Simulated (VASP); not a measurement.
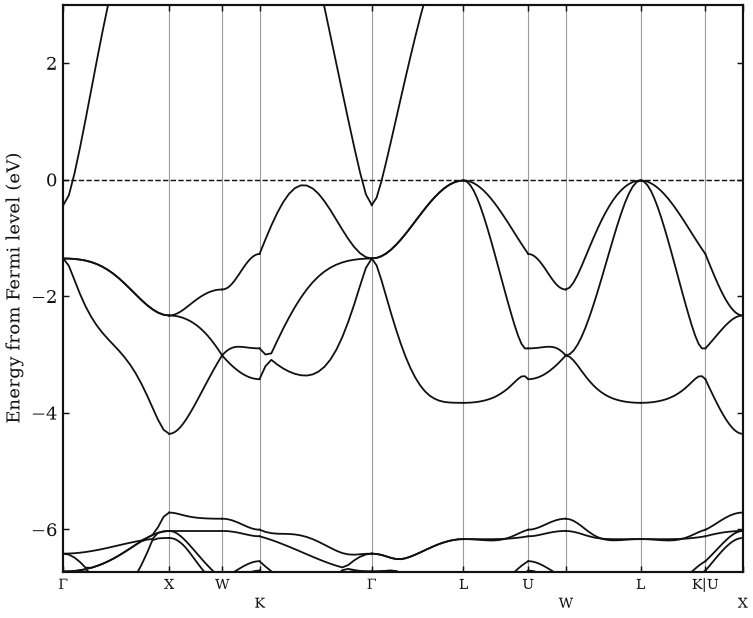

Band structure. Energies are counted from the Fermi level.

Which of these calculations gave it?
A. zincblende InP, space group F-43m, 2 atoms in the primitive cell (cubic a = 5.905 Å); PBE
B. rocksalt CdO, space group Fm-3m (No. 225), 2 atoms in the primitive cell (cubic a = 4.695 Å); PBE
C. Pt₃Ga, space group Pm-3m, 4 atoms in the cell, volume scaled by a factor 1.25 (cubic a = 4.212 Å); rSCAN

B. A metal: bands cross the Fermi level along this path. The first band beyond the electron count dips to 0.44 eV below the Fermi level at Γ, under the top of the band before it at L: an overlap of 0.42 eV. The holes that balance these electrons are too few to show here, so the Fermi level is uncertain on this mesh. A face-centred cubic lattice: the path Γ–X–W–K–Γ–L–U–W–L–K|U–X runs through the special points of its Brillouin zone.

Computed with VASP 6.6.1: PBE, VASP PAW PBE potentials, release 64 (Cd, O), no spin polarisation, no spin-orbit coupling, 8×8×8 k mesh, 520 eV cutoff, Gaussian smearing of 0.02 eV.

A semilocal functional can make such a compound a metal by letting its bands overlap. The k mesh is thin for a metal, so its Fermi level is uncertain by some hundredths of an eV. The cell is at 8 GPa in this functional.

Cost: 3 timed runs behind this (inputs of 2 to 4 atoms) took 22 s to 3.4 min of wall time each, on 1 to 2 MPI ranks of various AMD EPYC and Intel Xeon processors. Launch command of the longest: `mpirun -np 1 vasp_std > vasp.out`. The hosts were shared with other jobs.
